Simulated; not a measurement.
```
CELL_PARAMETERS angstrom
-4.84349 -1.61450 3.93341
-1.61450 4.84349 -3.93341
1.61450 -4.84349 -3.93341
ATOMIC_POSITIONS crystal
Si 0.39963 0.26564 0.46539
Si 0.00025 0.66601 0.66564
Si 0.20037 0.46576 0.06601
Si 0.80000 0.86583 0.26583
Si 0.59975 0.06539 0.86576
Si 0.39963 0.93424 0.13399
Si 0.00025 0.33461 0.33424
Si 0.20037 0.13436 0.73461
Si 0.80000 0.53417 0.93417
Si 0.59975 0.73399 0.53436
Re 0.80000 0.20000 0.60000
W 0.39931 0.59873 0.80058
W 0.60184 0.40058 0.20127
W 0.20069 0.80127 0.39942
W 0.99816 0.99942 0.99873
```

Computed without spin polarisation.

Method: DFT PBE, scalar-relativistic, plane waves, PAW.

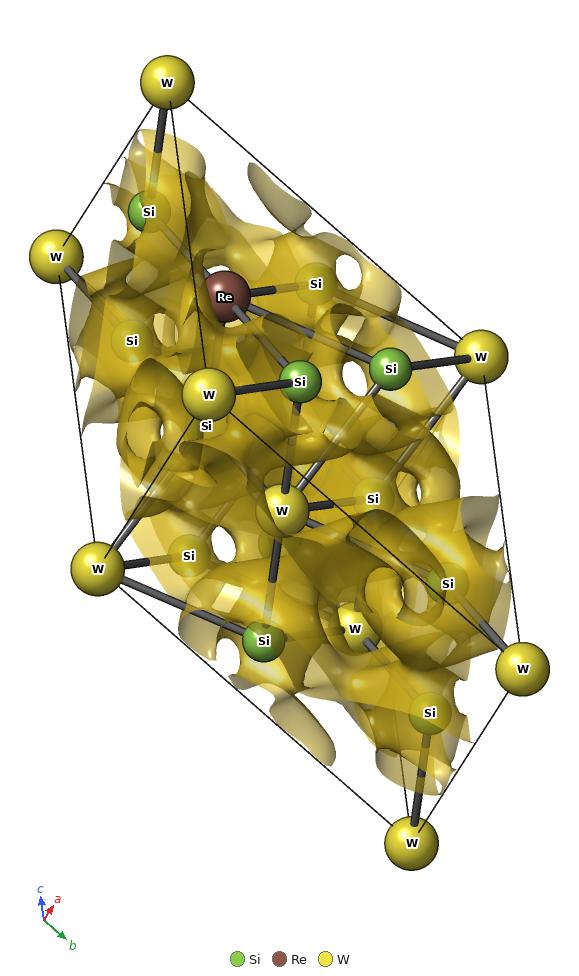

ReSi₁₀W₄ (cell with a defect). Isosurface of the ELF at 0.55 (yellow), seen at an oblique angle. Core shells and regions of very low density are left out. Sticks mark near contacts.

### Where are the electrons localised?

The ELF exceeds this value in sheets that run through the cell in two directions, counted in one cell of 15 atoms. Regions shared between cells count once. Along the contacts the grid gives the following. Si–W (2.62 Å): the ELF peaks at about 0.75 in the valence shell of Si, 0.9 Å from its nucleus, and is about 0.50 at the midpoint. Re–Si (2.63 Å): the ELF peaks at about 0.80 in the valence shell of Si, 0.9 Å from its nucleus, and is about 0.45 at the midpoint.

### Does the calculation give a band gap?

It has no gap at the Fermi level at this level of theory.

The PBE relaxation behind this (15 atoms in its input) took 70 s of wall time on 4 threads of Arm Neoverse V2, with a peak memory of 1.2 GiB. The command was `dft run input.yaml --threads 4 --pin off --max-ram 10240MiB --backend cpu --events-out ev --progress --plain --runs-dir out`. The host was shared, and the program was a development build.
